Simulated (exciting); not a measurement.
# Energy of TiAl along an even scaling of the cell

System: TiAl (P-6m2, 2 atoms in the cell).
Method: Kohn-Sham DFT of a periodic cell, PBEsol, all-electron LAPW+lo, shipped species files, no spin polarisation (exciting sodium).

The 7 runs differ only in the geometry, by an even scaling of the cell at fixed fractional positions. The structure derives from a Materials Project entry.

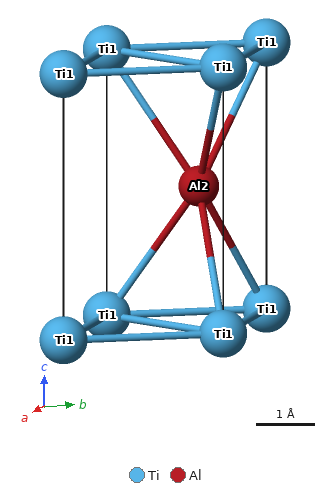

Figure 1. The structure of run 4 (ball-and-stick view of the cell of the calculation, seen slightly off an axis; atoms are numbered from 1 in the order of the input).

## Input of run 4
```
<input>
  <title>TiAl</title>
  <structure speciespath="./" tshift="false">
    <crystal scale="1">
      <basevect>5.418340347286 0.000000000000 0.000000000000</basevect>
      <basevect>-2.709170173549 4.692420387043 0.000000000000</basevect>
      <basevect>0.000000000000 0.000000000000 8.840295658268</basevect>
    </crystal>
    <species speciesfile="Ti.xml" rmt="2">
      <atom coord="0.000000000000 0.000000000000 0.000000000000"/>
    </species>
    <species speciesfile="Al.xml" rmt="2">
      <atom coord="0.333333333300 0.666666666700 0.500000000000"/>
    </species>
  </structure>
  <groundstate do="fromscratch" ngridk="11 11 6" rgkmax="9" gmaxvr="14" lmaxapw="10" lmaxmat="10" lmaxvr="8" xctype="GGA_PBE_SOL" stype="Fermi Dirac" swidth="0.00183747" nempty="14" ValenceRelativity="iora*" epsengy="1e-05" epspot="1e-05" maxscl="60" tforce="true" outputlevel="normal"/>
</input>
```

Command:
```bash
OMP_NUM_THREADS=1 exciting_smp
```

Run 5 has the same physical settings and fractional positions; its lattice vectors (Å) are:
```
   2.886251    0.000000    0.000000
  -1.443126    2.499567    0.000000
   0.000000    0.000000    4.709065
```

## Results, with one run withheld

```tsv
run	volume per atom (Å³)	free energy per atom, from the lowest run given (meV)
1	15.654	6.94
2	15.987	0.92
3	16.320	0.00
4	16.653	3.70
5	16.986	?
6	17.320	23.41
7	17.653	38.41
```

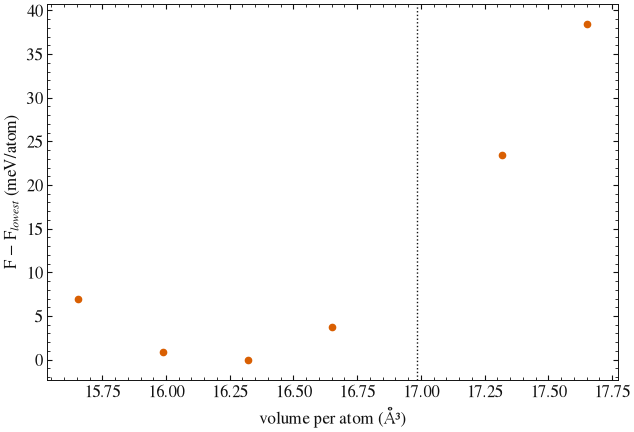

Figure 2. Free energy per atom of the runs given; the dotted line marks run 5.

Estimate the energy of run 5 from the others.

A cubic polynomial in V^(−2/3) (the Birch–Murnaghan form), fitted to the 6 runs given, misses them by at most 0.04 meV per atom. With x = V^(−2/3) − 0.15384 Å⁻², it reads F = 2.4407 − 2372.4 x + 5.2286e+05 x² + 3.2791e+05 x³ (meV per atom). At run 5 it gives 11.66 meV per atom, and the run itself gives 11.51. The fit has its minimum at 16.214 Å³ per atom, where V d²F/dV² gives 112 GPa. Cell shape and fractional positions are held, so this is the stiffness under even scaling; the relaxed bulk modulus wasn't computed.

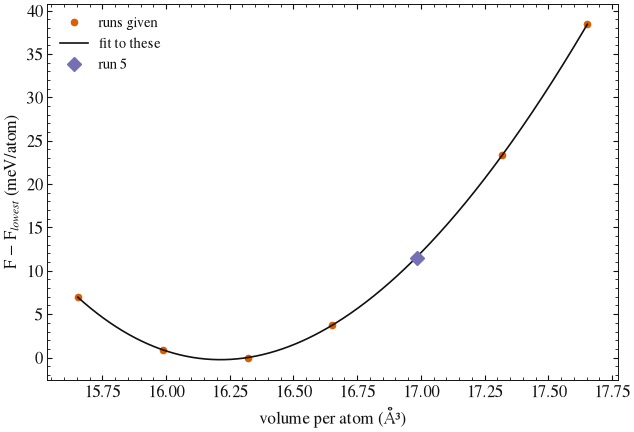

Figure 3. The fit and the withheld run.

## Some lines of the output (run 5)
```
[...]
 Total energy                               :     -1095.23490682
 Fermi energy                               :         0.28432943
 DOS at Fermi energy (states/Ha/cell)       :        81.70834010
 Absolute change in total energy   (target) :  0.101750E-02  ( 0.100000E-04)
 Total energy                               :     -1095.23491649
 Fermi energy                               :         0.28432938
 DOS at Fermi energy (states/Ha/cell)       :        81.70816450
 Absolute change in total energy   (target) :  0.967151E-05  ( 0.100000E-04)
 Total energy                               :     -1095.23491347
 Fermi energy                               :         0.28432942
 DOS at Fermi energy (states/Ha/cell)       :        81.70814281
 Absolute change in total energy   (target) :  0.302824E-05  ( 0.100000E-04)
 Total energy                               :     -1095.23491200
 DOS at Fermi energy (states/Ha/cell)       :        81.70813395
```

Wall times with 2 atoms in the input: PBEsol equation of state (6 runs), 3.8 to 4.9 min each; PBEsol single point, 4.3 min. They ran on one thread of Arm Neoverse V2. Each time covers all that its run computed. The hosts were shared, so the times are rough.
